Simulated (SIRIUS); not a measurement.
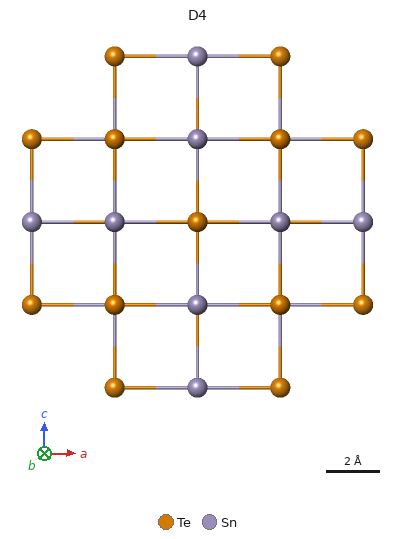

Crystalline SnTe (set up in Fm-3m), relaxed (cell and atoms) with several dispersion corrections. The picture shows the result with D4. The picture is a ball-and-stick view of the conventional cell (4 times the calculation's cell), seen along the b axis. Lengths and directions refer to the drawn axes.

Computed with SIRIUS 7.10.0: PBE, dojo-sr-pbe-0.4.1-standard. Settings: plane-wave cutoff 1102 eV; k-point mesh 3 × 3 × 3; occupations fermi-dirac; smearing width 0.05 eV; optimiser BFGS; no spin polarisation.

```csv
dispersion correction,volume (Å³/atom),a (Å)
D4,31.295,6.303
D3(BJ),?,?
none,32.766,6.400
D3,32.067,6.354
```

Fill in the missing row.

Answer. With D3(BJ) the volume falls between D4 (31.295) and D3 (32.067). The calculation gives 31.389 Å³/atom (a = 6.309 Å). In order of volume: D4 < D3(BJ) < D3 < none; the spread is 4.7 %.

Whether another phase lies lower wasn't checked.

Wall time of the runs with 2 atoms in the input: PBE+D4 cell relaxation, 27 s; PBE+D3 cell relaxation, 38 s; PBE cell relaxation, 38 s; PBE+D3(BJ) cell relaxation, 38 s. They ran on one thread of Arm Neoverse V2. Each time covers all that its run computed. The hosts were shared, so the times are rough.
